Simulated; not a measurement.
The input:

```yaml
crystal:
  lattice:
    - [6.107, -1.51855, 0.0]
    - [6.107, 1.51855, 0.0]
    - [-1.3859888959, 0.0, 5.630008738]
  atoms:
    - { symbol: Ga, position: [0.34134, 0.34134, 0.68598] }
    - { symbol: Ga, position: [0.65866, 0.65866, 0.31402] }
    - { symbol: Ga, position: [0.9095, 0.9095, 0.2054] }
    - { symbol: Ga, position: [0.0905, 0.0905, 0.7946] }
    - { symbol: O, position: [0.5041, 0.5041, 0.7434] }
    - { symbol: O, position: [0.4959, 0.4959, 0.2566] }
    - { symbol: O, position: [0.8267, 0.8267, 0.4368] }
    - { symbol: O, position: [0.1733, 0.1733, 0.5632] }
    - { symbol: O, position: [0.8355, 0.8355, 0.8902] }
    - { symbol: O, position: [0.1645, 0.1645, 0.1098] }
hamiltonian:
  xc: { exchange: b88, correlation: pbe }
  pseudopotentials: { kind: paw }
kpoints:
  mp_grid: { grid: [9, 9, 5] }
  band_path:
    path:
      - [[0.0, 0.5, 0.0], [0.0, 0.0, 0.0], [0.0, 0.0, -0.5]]
      - [[0.0, 0.5, -0.5], [0.0, 0.0, 0.0], [-0.5, -0.5, 0.5]]
      - [[-0.5, 0.0, 0.5], [0.0, 0.0, 0.0], [-0.5, -0.5, 0.0]]
      - [[-0.5, 0.0, 0.0], [0.0, 0.0, 0.0]]
    npoints: 10
scf:
  occupations: { method: fermi_dirac, width: 0.05 }
  n_extra_bands: 25
output:
  forces: true
  stress: true
  eigenvalues: true
  fatbands: false
```

System: Ga₂O₃, space group C2/m, 10 atoms in the primitive cell.

BPBE, built-in PAW, no spin polarisation, no spin-orbit coupling, 9×9×5 k mesh, 420 eV cutoff, Fermi-Dirac smearing of 0.05 eV.

What does the calculation give for the electronic structure? The path is X–Γ–Y|L–Γ–Z|N–Γ–M|R–Γ.

A semiconductor. The gap along this path is 2.45 eV, from the valence-band top at Z to the conduction-band bottom at Γ; the smallest direct gap, at Γ, is only slightly larger at 2.46 eV. At Γ the top valence band lies only 0.01 eV lower. The top valence level at Z is a single band, not degenerate (spin aside). The direct gaps are 5.84 eV at X and 2.46 eV at Γ.

The PAW data sets were made with another functional. LDA, GGA and most meta-GGA functionals understate gaps. The cell is at 9 GPa in this functional. In reduced coordinates of the cell that was run, X is (0, 0.5, 0), Y is (0, 0, −0.5), L is (0, 0.5, −0.5), Z is (−0.5, −0.5, 0.5), N is (−0.5, 0, 0.5), M is (−0.5, −0.5, 0) and R is (−0.5, 0, 0).

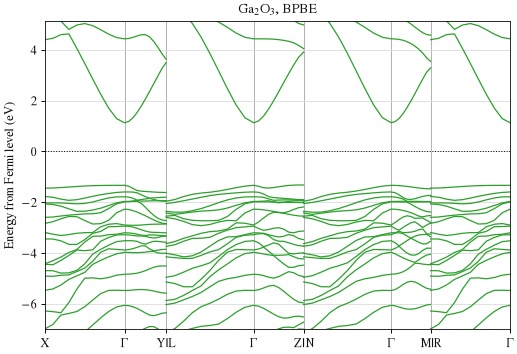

Band structure. Energies are counted from the Fermi level.

The BPBE band structure behind this (10 atoms in its input) took 34 s of wall time on 2 threads of Arm Neoverse V1, with a peak memory of 0.81 GiB. The command was `dft run input.yaml --threads 2 --pin off --max-ram 5120MiB --backend cpu --events-out ev --progress --plain --runs-dir out`. The host was shared, so the time is rough. The program was a development build.
